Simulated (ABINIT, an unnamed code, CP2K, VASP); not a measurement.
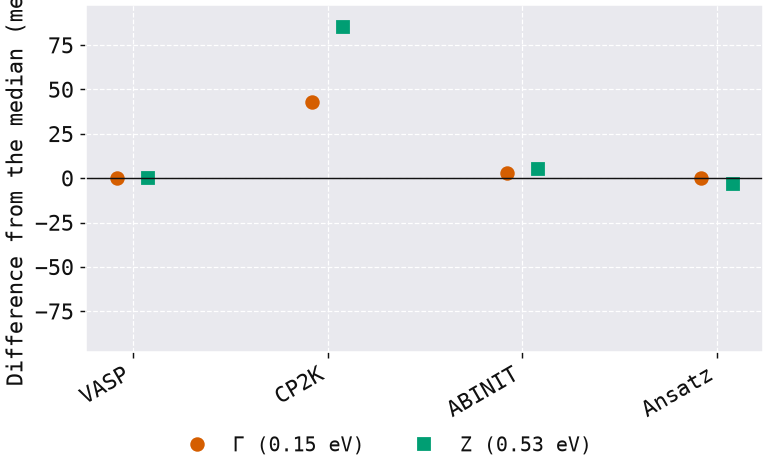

Lowest conduction level at each named k point, counted from the valence-band top at Γ, for ThTeO, space group P4/nmm, 6 atoms in the cell; a = 4.128 Å, c = 7.558 Å (tetragonal axes). Four programs ran PBE (no spin polarisation, no spin-orbit coupling) on the same cell and 7×7×4 k mesh. The plot shows each result less the median of the plane-wave runs, which the legend gives.

### What spread should one expect between these programs?

The plane-wave programs (unnamed code, ABINIT and VASP) agree within 9 meV at these points; their potentials differ as well, also in the shells treated as valence. CP2K departs by up to +85 meV (at Z).

```csv
program,kind,valence electrons,Γ (eV),Z (eV)
VASP,plane waves,48,0.154,0.533
CP2K,local basis,48,0.197,0.618
ABINIT,plane waves,88,0.157,0.538
unnamed code,plane waves,68,0.154,0.530
```

Settings. VASP PAW PBE potentials, release 64 (Th, Te, O), 500 eV cutoff, Gaussian smearing of 0.02 eV (VASP 6.6.1). GTH_POTENTIALS Th GTH-PBE-q12; POTENTIAL_UZH Te GTH-PBE-q6, O GTH-PBE-q6; TZVP-MOLOPT-SR-GTH, TZVP-MOLOPT-PBE-GTH basis, Fermi-Dirac smearing of 0.05 eV (CP2K 2026.2). PseudoDojo NC SR PBE v0.4.1 standard with unnamed-code NC actinides, 1143 eV cutoff, Fermi-Dirac smearing of 0.05 eV (ABINIT). Unnamed-code PAW, 420 eV cutoff, Fermi-Dirac smearing of 0.05 eV (unnamed code).

Spin-orbit coupling is left out, which matters for Th and Te and can close so small a gap. LDA, GGA and most meta-GGA functionals understate gaps. CP2K: the basis of atomic orbitals isn't converged, which shifts gaps and empty levels.

How long it took:

- unnamed code: 5.7 s of wall time on 2 threads of an Arm Neoverse V1, started by `dft run input.yaml --threads 2 --pin off --max-ram 5120MiB --backend cpu --events-out ev --progress --plain --runs-dir out`.
- ABINIT: on 4 cores (one MPI rank each) of an Arm Neoverse V2, started by `mpirun --bind-to none -np 4 abinit run.abi > log 2>&1`.
- VASP: on 1 core of an Intel Xeon Platinum 8259CL (Skylake/Cascade Lake), started by `mpirun -np 1 vasp_std > vasp.out`.
- CP2K: on 2 threads of an Arm Neoverse V1, started by `OMP_NUM_THREADS=2 cp2k.psmp -i thteo_scf.inp -o thteo_scf.out`.

Each run was timed once on a host shared with other jobs, which can slow it. A run may also have computed things that aren't shown. The unnamed code was a development build.
